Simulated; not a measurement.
```
CELL_PARAMETERS angstrom
6.62004 6.62004 -6.62004
-6.62004 -6.62004 -6.62004
-6.62004 6.62004 6.62004
ATOMIC_POSITIONS crystal
Lu 0.25000 0.75000 0.00000
Cd 0.50482 0.49990 0.00000
Cd 0.75000 0.25000 0.00000
Cd 0.75000 0.75000 0.50000
Cd 0.99990 0.75000 0.25482
Cd 0.25000 0.49990 0.25482
Cd 0.50010 0.25492 0.25010
Cd 0.75492 0.00010 0.25010
Cd 0.99990 0.00482 0.00000
Cd 0.50482 0.75000 0.74990
Cd 0.74508 0.49518 0.74518
Cd 0.99518 0.49518 0.49508
Cd 0.25000 0.25000 0.50000
Cd 0.50010 0.00010 0.50492
Cd 0.99518 0.24508 0.74518
Cd 0.25000 0.00482 0.74990
Te 0.25000 0.49677 0.00000
Te 0.50053 0.24980 0.00000
Te 0.74980 0.00053 0.00000
Te 0.75020 0.50072 0.50020
Te 0.99947 0.49947 0.24928
Te 0.25000 0.24980 0.25053
Te 0.50323 0.00323 0.25323
Te 0.74980 0.75000 0.25053
Te 0.99677 0.75000 0.00000
Te 0.49928 0.49947 0.74947
Te 0.75020 0.25020 0.75072
Te 0.00072 0.25020 0.50020
Te 0.25000 0.00053 0.49980
Te 0.50053 0.75000 0.49980
Te 0.99947 0.99928 0.74947
Te 0.25000 0.75000 0.74677
```

The program warned that a starting moment wasn't kept; spin-polarised, but the moments vanished.

Level of theory: DFT PBE, scalar-relativistic, plane waves, PAW.

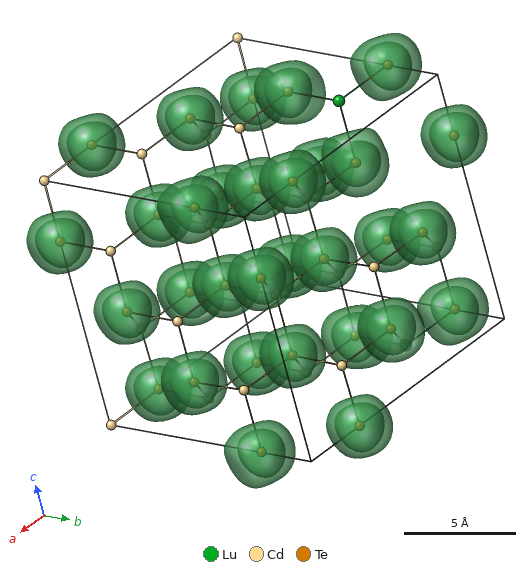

LuCd₁₅Te₁₆ (cell with a defect). Isosurface of the electron localisation function at 0.6 (green), seen at an oblique angle. Only the valence region is drawn (cores and ρ < 0.01 e/Å³ removed). Sticks mark near contacts.

What do the ELF domains correspond to?

Answer. The surface consists of 16 regions wrapped around Te (the valence shell of each), counted in one cell of 32 atoms. Any copies at cell faces, edges or corners count once. Along the contacts the grid gives the following. Cd–Te (2.85 Å): the ELF peaks at about 0.65 in the valence shell of Te, 1.2 Å from its nucleus, and drops to about 0.20 between the two atoms. Lu–Te (2.90 Å): the ELF peaks at about 0.75 in the valence shell of Te, 1.3 Å from its nucleus, and is about 0.60 at the midpoint.

Timing: the PBE relaxation behind this (32 atoms in its input) took 5.9 min (wall time) on 8 threads of Arm Neoverse V1, with a peak memory of 7.1 GiB. Command: `dft run input.yaml --threads 8 --pin off --max-ram 16384MiB --backend cpu --events-out ev --progress --plain --runs-dir out`. The host was shared, so the time is rough. The program was a development build.
